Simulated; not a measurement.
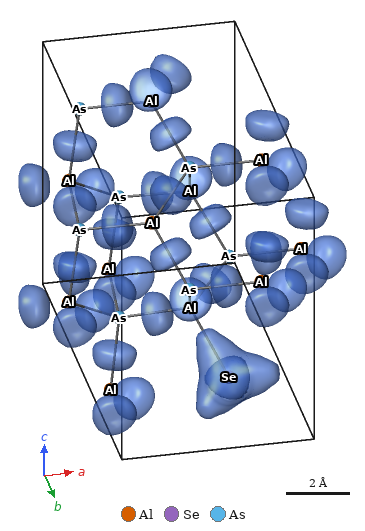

The picture shows: Al8As7Se (cell with a defect). Isosurface of the electron localisation function at 0.75 (blue), seen at an oblique angle. Core shells and regions of very low density are left out. Sticks mark near contacts.

The program warned that a starting moment wasn't kept; spin-polarised.

Level of theory: DFT PBE, scalar-relativistic, plane waves, PAW.

Core electrons are frozen (PAW), and the valence fields are smoothed inside the atomic spheres.

**What do the ELF domains correspond to?**

The surface consists of 28 regions between bonded Al–As atoms and one region on Se in which the atom's valence shell and bonds are merged, counted in one cell of 16 atoms. Any copies at cell faces, edges or corners count once. Along the contacts the grid gives the following. Al–As (2.46 Å): the ELF peaks at about 0.90 between the atoms. Al–Se (2.55 Å): the ELF peaks at about 0.85 between the atoms.

**Metal or insulator at this level of theory?**

It has no gap at the Fermi level at this level of theory.

Run time: a run of the PBE relaxation behind this (16 atoms in its input) needed 24 s of wall time on 4 threads of AMD EPYC 9R45 (Zen 5), with a peak memory of 1.3 GiB. Command: `dft run input.yaml --threads 4 --pin off --max-ram 8192MiB --backend cpu --events-out ev --progress --plain --runs-dir out`. The host was shared, and the program was a development build.
